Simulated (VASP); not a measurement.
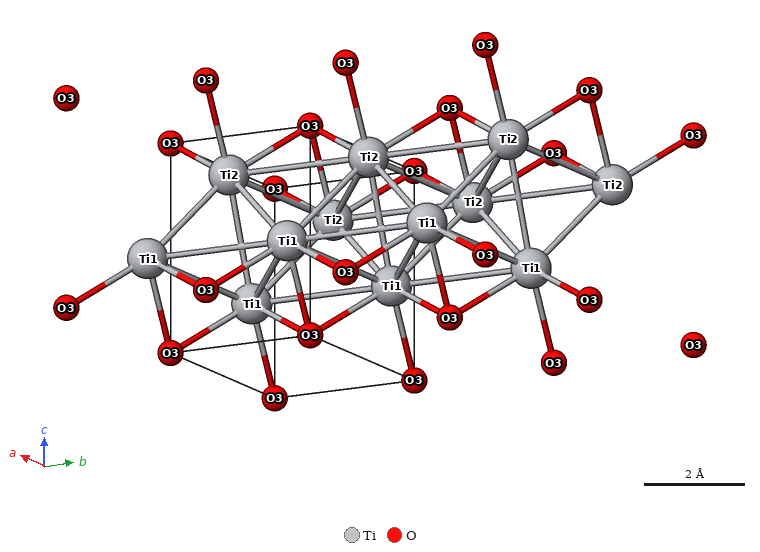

Fig. 1: The input geometry of run 1 (ball-and-stick view of the cell of the calculation, repeated 2 × 3 × 1, seen at an oblique angle; atoms are numbered from 1 in the order of the input).

# From Ti2O to Ga2Cu

System: Ti2O (P-3m1, 3 atoms in the cell).
Method of run 1: Kohn-Sham DFT of a periodic cell, PBE, VASP PAW PBE potentials, recommended, no spin polarisation (VASP 6.6.1).
System of run 2: Ga2Cu (3 atoms in the cell).

On run 1: The structure derives from an entry of the Crystallography Open Database. On run 2: The structure derives from an entry of the Crystallography Open Database. 

**INCAR, run 1**
```
SYSTEM = Ti2O
ALGO     = Normal         ! electronic algorithm
EDIFF    = 1E-6           ! SCF threshold, eV
EDIFFG   = -0.01          ! ionic threshold
ENCUT    = 520            ! plane-wave cutoff, eV
GGA      = PE             ! functional
IBRION   = 2              ! ionic algorithm
ISIF     = 3              ! what is computed and relaxed
ISMEAR   = 0              ! smearing method
LASPH    = .True.         ! aspherical terms in the spheres
LCHARG   = .False.        ! write CHGCAR
LREAL    = .False.        ! projectors in reciprocal space
LWAVE    = .False.        ! write WAVECAR
NELM     = 120            ! most SCF steps
NSW      = 90             ! ionic steps
PREC     = Accurate       ! precision mode
SIGMA    = 0.1            ! smearing width, eV
```

**KPOINTS, run 1**
```
k-points
0
Gamma
  10 10 6
  0 0 0
```

**POSCAR, run 1**
```
Ti2O
1.0
    2.9194000000      0.0000000000      0.0000000000
   -1.4597000000      2.5282745600      0.0000000000
    0.0000000000      0.0000000000      4.7130000000
Ti O
2 1
Direct
    0.6666666700      0.3333333300      0.2787400000
    0.3333333300      0.6666666700      0.7212600000
    0.0000000000      0.0000000000      0.0000000000
```

Launched with:
```bash
cat potpaw_PBE.64/Ti_sv/POTCAR potpaw_PBE.64/O/POTCAR > POTCAR
mpirun -np 1 vasp_std > vasp.out
```

Hardware: 1 thread of Intel Xeon (Granite Rapids), 64 GiB of memory available, shared host.

**OSZICAR and lines of OUTCAR (run 1)**
```
N       E                     dE             d eps       ncg     rms          rms(c)
DAV:   1     0.342082777033E+03    0.34208E+03   -0.15936E+04  2736   0.201E+03
DAV:   2     0.176949550176E+02   -0.32439E+03   -0.31659E+03  2787   0.533E+02
DAV:   3    -0.269407710725E+02   -0.44636E+02   -0.43666E+02  4569   0.167E+02
DAV:   4    -0.298750511716E+02   -0.29343E+01   -0.29167E+01  3605   0.415E+01
DAV:   5    -0.300124392212E+02   -0.13739E+00   -0.13727E+00  4144   0.770E+00    0.176E+01
DAV:   6    -0.261369059780E+02    0.38755E+01   -0.24308E+01  3537   0.508E+01    0.606E+00
DAV:   7    -0.259263889048E+02    0.21052E+00   -0.23651E+00  3997   0.125E+01    0.320E+00
[...]
   9 F= -.26058030E+02 E0= -.26055431E+02  d E =-.853444E-04
       N       E                     dE             d eps       ncg     rms          rms(c)
DAV:   1    -0.260583012388E+02   -0.27223E-03   -0.98705E-03  3214   0.147E+00    0.136E-01
DAV:   2    -0.260580937371E+02    0.20750E-03   -0.11589E-03  2813   0.404E-01    0.603E-02
DAV:   3    -0.260580541014E+02    0.39636E-04   -0.43819E-04  4146   0.180E-01    0.232E-02
DAV:   4    -0.260580538473E+02    0.25406E-06   -0.72129E-05  3700   0.810E-02    0.905E-03
DAV:   5    -0.260580548787E+02   -0.10314E-05   -0.58220E-06  3430   0.185E-02    0.528E-03
DAV:   6    -0.260580563845E+02   -0.15057E-05   -0.63312E-06  3877   0.185E-02    0.611E-03
DAV:   7    -0.260580560602E+02    0.32423E-06   -0.10871E-06  1665   0.118E-02
  10 F= -.26058056E+02 E0= -.26055461E+02  d E =-.111849E-03
[... from OUTCAR:]
  free energy    TOTEN  =       -26.05805606 eV
  energy without entropy =      -26.05286601  energy(sigma->0) =      -26.05546104
 E-fermi :   9.7251     XC(G=0): -12.2062     alpha+bet :-17.2343
  free  energy   TOTEN  =       -26.0580560602 eV
  energy  without entropy=      -26.0528660137  energy(sigma->0) =      -26.05546104
```

The input of run 2 differs as follows (lines with − go, lines with + come):
```diff
-SYSTEM = Ti2O
+SYSTEM = Ga2Cu
-  10 10 6
+  12 12 6
-Ti2O
+Ga2Cu
-    2.9194000000      0.0000000000      0.0000000000
-   -1.4597000000      2.5282745600      0.0000000000
-    0.0000000000      0.0000000000      4.7130000000
-Ti O
+    2.8300000000      0.0000000000      0.0000000000
+    0.0000000000      2.8300000000      0.0000000000
+    0.0000000000      0.0000000000      5.8390000000
+Ga Cu
-    0.6666666700      0.3333333300      0.2787400000
-    0.3333333300      0.6666666700      0.7212600000
+    0.5000000000      0.5000000000      0.2950000000
+    0.5000000000      0.5000000000      0.7050000000
```

Predict how the results change.

The total energies belong to different systems, so their difference says nothing on which is more stable or more accurate. The volume per atom goes from 12.31 to 15.97 Å³. The SCF takes 76 iterations over all geometry steps against 90. The irreducible k-points go from 72 to 112. On the same kind of shared host run 2 took about 2 times as long.

**OSZICAR and lines of OUTCAR (run 2)**
```
N       E                     dE             d eps       ncg     rms          rms(c)
DAV:   1     0.228827213309E+03    0.22883E+03   -0.18571E+04  5176   0.319E+03
DAV:   2     0.955138958476E+01   -0.21928E+03   -0.21515E+03  5024   0.492E+02
DAV:   3    -0.109403826893E+02   -0.20492E+02   -0.20267E+02  5738   0.149E+02
DAV:   4    -0.113387329216E+02   -0.39835E+00   -0.39671E+00  5776   0.220E+01
DAV:   5    -0.113514705852E+02   -0.12738E-01   -0.12734E-01  6766   0.406E+00    0.118E+01
DAV:   6    -0.127815088251E+02   -0.14300E+01   -0.39728E+01  6262   0.126E+02    0.101E+01
DAV:   7    -0.980499896354E+01    0.29765E+01   -0.97364E+00  6672   0.685E+01    0.232E+00
[...]
DAV:   4    -0.978185003720E+01    0.13306E-05   -0.28878E-06  4392   0.327E-02    0.188E-03
DAV:   5    -0.978184996993E+01    0.67266E-07   -0.32670E-07  2656   0.108E-02
  10 F= -.97818500E+01 E0= -.97794416E+01  d E =-.578097E-03
       N       E                     dE             d eps       ncg     rms          rms(c)
DAV:   1    -0.978189021995E+01   -0.40183E-04   -0.39540E-03  5694   0.646E-01    0.469E-02
DAV:   2    -0.978188059768E+01    0.96223E-05   -0.42389E-04  5876   0.439E-01    0.323E-02
DAV:   3    -0.978186139659E+01    0.19201E-04   -0.11919E-04  6248   0.243E-01    0.154E-02
DAV:   4    -0.978185625976E+01    0.51368E-05   -0.98680E-06  6648   0.552E-02    0.266E-03
DAV:   5    -0.978185604277E+01    0.21699E-06   -0.10631E-06  3058   0.165E-02
  11 F= -.97818560E+01 E0= -.97794457E+01  d E =-.607284E-05
[... from OUTCAR:]
  free energy    TOTEN  =        -9.78185604 eV
  energy without entropy =       -9.77703535  energy(sigma->0) =       -9.77944570
 E-fermi :   6.4122     XC(G=0): -11.5415     alpha+bet :-12.4628
  free  energy   TOTEN  =        -9.7818560428 eV
  energy  without entropy=       -9.7770353549  energy(sigma->0) =       -9.77944570
```

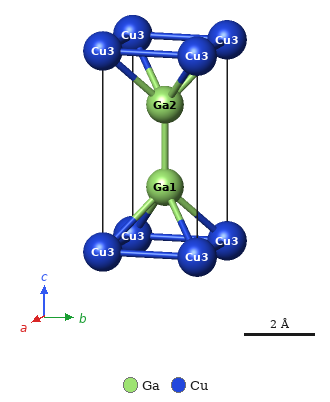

Fig. 2: The input structure of run 2 (ball-and-stick view of the cell of the calculation, seen slightly off an axis; atoms are numbered from 1 in the order of the input).

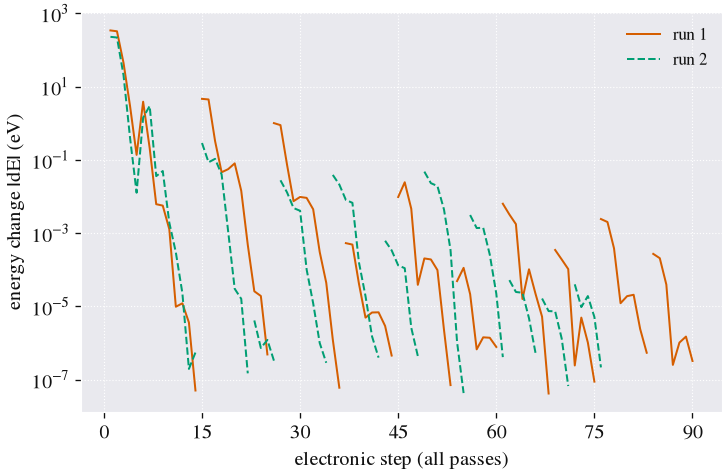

Fig. 3: Convergence of the two runs: energy change |dE| against the electronic step. A break in a curve parts two SCF passes. Run 1 takes 90 steps in all, and run 2 takes 76.

**The two runs side by side**

```tsv
quantity	run 1	run 2
outcome	converged	converged
free energy per atom (eV)	−8.6860	−3.2606
energy per atom, smearing taken to zero (eV)	−8.6852	−3.2598
gap on the mesh (eV)	0.00	0.00
pressure (GPa)	0.01	−0.07
volume per atom (Å³)	12.31	15.97
largest force (eV/Å)	0.002	0.001
SCF iterations	90	76
irreducible k-points	72	112
```

For run 1: The volume changed by more than 5 % on the plane waves of the start, so the result carries a basis error; a second relaxation from the end is advised.

Cost: of two timed runs behind this (PBE cell relaxation; inputs of 3 atoms), the shorter took 1.8 min of wall time and the longer 3.6 min, on one MPI rank of Intel Xeon 6975P-C (Granite Rapids). The machines were shared with other jobs.
